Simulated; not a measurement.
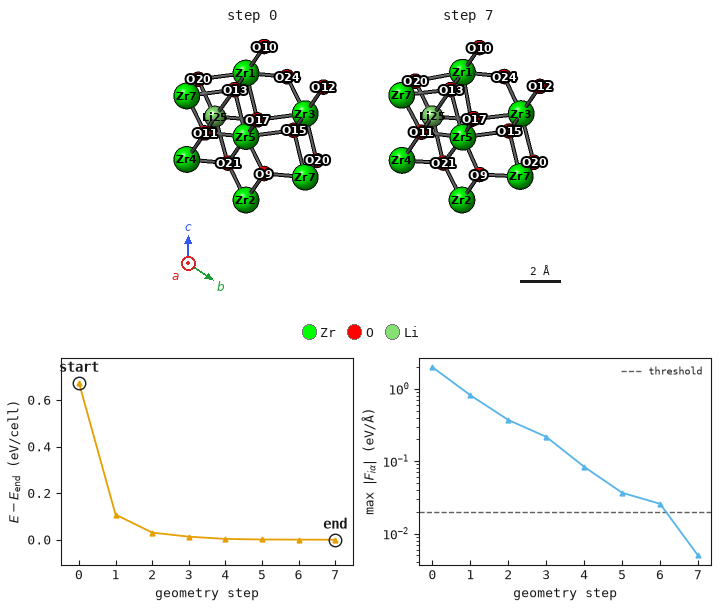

First and last geometry of a relaxation of a defect cell of composition LiZr8O16, with the history of the run. A ball-and-stick model of the atoms within 4.2 Å of the atom that moves most (axes of the cell of the calculation), seen along the a axis.

Case: Li interstitial, charge +0, atoms relaxed.

Method: DFT PBE, scalar-relativistic, plane waves, PAW.

The input:
```yaml
crystal:
  lattice:
    - [0.0, -7.2420009765, 0.0]
    - [7.2420009765, 0.0, 0.0]
    - [-3.6210004882, 3.6210004882, 5.282437799]
  atoms:
    - { symbol: Zr, position: [0.5, 0.5, 0.0] }
    - { symbol: Zr, position: [1.0, 0.5, 0.0] }
    - { symbol: Zr, position: [0.5, 0.0, 0.0] }
    - { symbol: Zr, position: [1.0, 0.0, 0.0] }
    - { symbol: Zr, position: [0.5, 0.5, 0.5] }
    - { symbol: Zr, position: [0.0, 0.5, 0.5] }
    - { symbol: Zr, position: [0.5, 0.0, 0.5] }
    - { symbol: Zr, position: [0.0, 0.0, 0.5] }
    - { symbol: O, position: [0.4035946913, 0.6535946913, 0.3071893825] }
    - { symbol: O, position: [0.9035946913, 0.6535946913, 0.3071893825] }
    - { symbol: O, position: [0.4035946913, 0.1535946913, 0.3071893825] }
    - { symbol: O, position: [0.9035946913, 0.1535946913, 0.3071893825] }
    - { symbol: O, position: [0.6535946913, 0.4035946913, 0.8071893825] }
    - { symbol: O, position: [0.1535946913, 0.4035946913, 0.8071893825] }
    - { symbol: O, position: [0.6535946913, 0.9035946913, 0.8071893825] }
    - { symbol: O, position: [0.1535946913, 0.9035946913, 0.8071893825] }
    - { symbol: O, position: [0.8464053087, 0.5964053087, 0.6928106175] }
    - { symbol: O, position: [0.3464053087, 0.5964053087, 0.6928106175] }
    - { symbol: O, position: [0.8464053087, 0.0964053087, 0.6928106175] }
    - { symbol: O, position: [0.3464053087, 0.0964053087, 0.6928106175] }
    - { symbol: O, position: [0.0964053087, 0.3464053087, 0.1928106175] }
    - { symbol: O, position: [0.5964053087, 0.3464053087, 0.1928106175] }
    - { symbol: O, position: [0.0964053087, 0.8464053087, 0.1928106175] }
    - { symbol: O, position: [0.5964053087, 0.8464053087, 0.1928106175] }
    - { symbol: Li, position: [0.2446748029, 0.2384468593, 0.4898246043], spin: 1.0 }
basis:
  ecutwfc: 420
  xc_grid: 2
kpoints:
  mp_grid: { grid: [2, 2, 2], shift: [0.0, 0.0, 0.0] }
hamiltonian:
  xc: pbe
scf:
  occupations: { method: gaussian, width: 0.02 }
output:
  forces: true
  stress: false
  eigenvalues: true
  populations: true
  write_density: true
  write_potential: true
  elf: true
  volumetric_format: npy
magnetization:
  spin_polarized: true
relax:
  adjacent_minimum: "off"
  f_tol: 0.02
  max_steps: 60
```

Launched with:
```bash
dft run input.yaml --threads 4 --pin off --max-ram 10240MiB --backend cpu --events-out ev --progress --plain --runs-dir out
```

What do the curves and the structures tell?

Answer. It converged. After 7 geometry steps the energy has fallen by 0.674 eV per cell of the calculation. Largest force component: 2 eV/Å at the start, 0.005 eV/Å at the end. O18 moves most: 0.11 Å roughly along [−1 −3 −2]. Largest moves by element: O 0.11 Å, Zr 0.09 Å, Li 0.06 Å. The cell stays as it was. Among the contacts that change: O18–Li25 2.145 → 1.973 Å, Zr7–Li25 2.529 → 2.644 Å, Zr3–O18 2.431 → 2.537 Å, Zr4–Li25 2.588 → 2.692 Å. Bond angles that change, for instance: Zr8–O12–Li25 75.5° → 80.6°, Zr6–O10–Zr8 121.3° → 116.5°, Zr5–O17–Zr6 121.3° → 116.5°. The program noted that the starting moments weren't kept. The run took 2.3 min on 4 threads of Intel(R) Xeon(R) Platinum 8259CL CPU @ 2.50GHz (Skylake/Cascade Lake), on a shared host, peak memory 1.4 GiB.

Limits of the set-up: the k-point mesh may be coarse for a cell with partly filled bands; the periodic images lie only 7.2 Å apart, so the values are limited by the cell's size.
